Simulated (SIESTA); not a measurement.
## CuI: 7 runs along one coordinate

System: CuI (P4/nmm, 4 atoms in the cell).
Method: Kohn-Sham DFT of a periodic cell, LDA, PseudoDojo 0.4 standard, converted to PSML, no spin polarisation (SIESTA 5.4.2).

The 7 runs differ only in the geometry, by an even scaling of the cell at fixed fractional positions. The structure derives from a Materials Project entry.

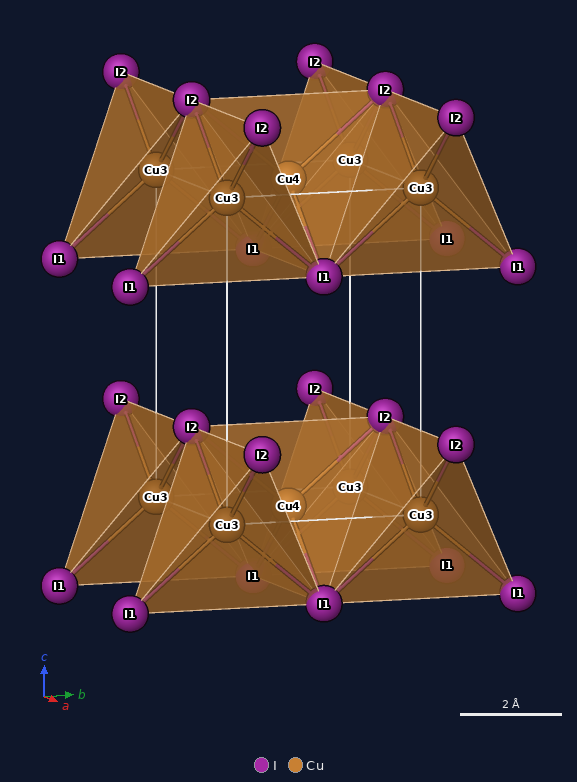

Figure 1. The structure of run 4 (polyhedral view of the cell of the calculation, seen slightly off an axis; polyhedra are completed across the faces of the cell; atoms are numbered from 1 in the order of the input). An atom can appear more than once, as a periodic image.

## Input of run 4
```
SystemName                      CuI
SystemLabel                     CuI
NumberOfSpecies                 2
NumberOfAtoms                   4
%block ChemicalSpeciesLabel
  1  53 I
  2  29 Cu
%endblock ChemicalSpeciesLabel

LatticeConstant                 1.0 Ang
%block LatticeVectors
     4.0901961900     0.0000000000     0.0000000000
     0.0000000000     4.0901961900     0.0000000000
     0.0000000000     0.0000000000     6.5514580400
%endblock LatticeVectors
AtomicCoordinatesFormat         Fractional
%block AtomicCoordinatesAndAtomicSpecies
     0.0000000000     0.5000000000     0.7430343600  1  I
     0.5000000000     0.0000000000     0.2569656400  1  I
     0.0000000000     0.0000000000     0.0000000000  2  Cu
     0.5000000000     0.5000000000     0.0000000000  2  Cu
%endblock AtomicCoordinatesAndAtomicSpecies

%block kgrid.MonkhorstPack
    7   0   0  0.0
    0   7   0  0.0
    0   0   4  0.0
%endblock kgrid.MonkhorstPack
XC.Functional                   LDA
XC.Authors                      PW92
PAO.BasisSize                   DZP
PAO.EnergyShift                 0.003 Ry
Mesh.Cutoff                     800 Ry
OccupationFunction              FD
ElectronicTemperature           0.05 eV
MaxSCFIterations                120
SCF.MustConverge                false
SCF.Mixer.Method                Pulay
SCF.Mixer.Weight                0.25
SCF.Mixer.History               8
SCF.DM.Tolerance                5.0e-05
SCF.H.Tolerance                 1.0e-03 eV
WriteForces                     true
Charge.Mulliken                 end
%block PAO.Basis
  Cu 5
  n=3 0 2
    2.379 0.000
  n=4 0 2
    7.181 0.000
  n=3 1 2
    2.662 0.000
  n=4 1 1
    7.181
  n=3 2 2
    4.908 0.000
%endblock PAO.Basis
```

Command:
```bash
siesta < CuI.fdf > CuI.out 2>&1
```

Run 2 differs from it as follows:
```diff
-     4.0901961900     0.0000000000     0.0000000000
-     0.0000000000     4.0901961900     0.0000000000
-     0.0000000000     0.0000000000     6.5514580400
+     4.0349164921     0.0000000000     0.0000000000
+     0.0000000000     4.0349164921     0.0000000000
+     0.0000000000     0.0000000000     6.4629139691
```

## Results, with one run withheld

| run | volume per atom (Å³) | free energy per atom, from the lowest run given (meV) | pressure (GPa) | gap on the mesh (eV) |
| --- | --- | --- | --- | --- |
| 1 | 25.757 | 0.00 | 0.73 | 2.09 |
| 2 | 26.305 | ? | ? | ? |
| 3 | 26.853 | 3.10 | −1.52 | 1.97 |
| 4 | 27.401 | 9.99 | −2.47 | 1.91 |
| 5 | 27.949 | 19.86 | −3.28 | 1.86 |
| 6 | 28.497 | 32.39 | −4.02 | 1.81 |
| 7 | 29.045 | 47.23 | −4.63 | 1.77 |

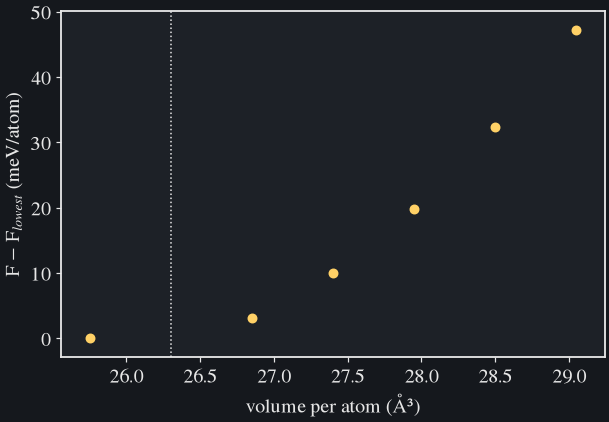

Figure 2. Free energy per atom of the runs given; the dotted line marks run 2.

Fit the runs given and predict run 2.

A cubic polynomial in V^(−2/3) (the Birch–Murnaghan form), fitted to the 6 runs given, misses them by at most 0.01 meV per atom. With x = V^(−2/3) − 0.10963 Å⁻², it reads F = 12.374 − 6355.8 x + 7.5685e+05 x² + 3.5373e+06 x³ (meV per atom). At run 2 it gives −0.38 meV per atom, and the run itself gives −0.37. The slope of the fit gives a pressure −dF/dV of −0.48 GPa there, and the run prints −0.47 GPa. The fit has its minimum at 26.079 Å³ per atom, where V d²F/dV² gives 56.5 GPa. Cell shape and fractional positions are held, so this is the stiffness under even scaling; the relaxed bulk modulus wasn't computed and can be far lower in a crystal of layers, chains or molecules like this one. The gap on the mesh goes, without turning, from 2.09 eV in run 1 to 1.77 eV in run 7; run 2 has 2.03 eV. These are gaps of this functional on this mesh, which can miss the band edges; they aren't the measured gap.

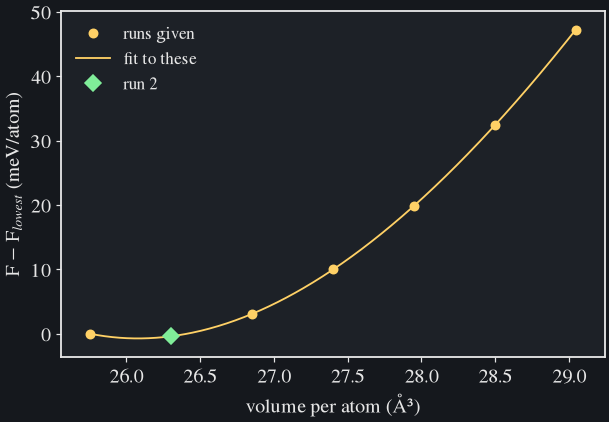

Figure 3. The fit and the withheld run.

## Some lines of the output (run 2)
```
[...]
outcell: Cell volume (Ang**3)        :    105.2198
stepf: Fermi-Dirac step function
siesta: Etot    =    -10971.162672
siesta: FreeEng =    -10971.177632
        iscf     Eharris(eV)        E_KS(eV)     FreeEng(eV)     dDmax    Ef(eV) dHmax(eV)
siesta: E_KS(eV) =           -11018.0858
siesta: E_KS - E_eggbox =    -11018.0858
siesta: Etot    =    -11018.085759
siesta: FreeEng =    -11018.085759
siesta:         Fermi =      -3.060755
siesta: Cell volume =        105.219801 Ang**3
    Orbital volume contribution        =           3.010001 eV
```

Notes: Points of doubt noted for this run: mulliken charges mean little with such far-reaching orbitals. With a small basis of atomic orbitals these values can differ much from converged plane-wave results.

Time and hardware: 7 timed runs behind this (LDA single point; inputs of 4 atoms) needed 33 to 35 s of wall time each (median 34 s), on one thread of Intel Xeon 6975P-C (Granite Rapids). The hosts were shared with other jobs, which can slow a run.
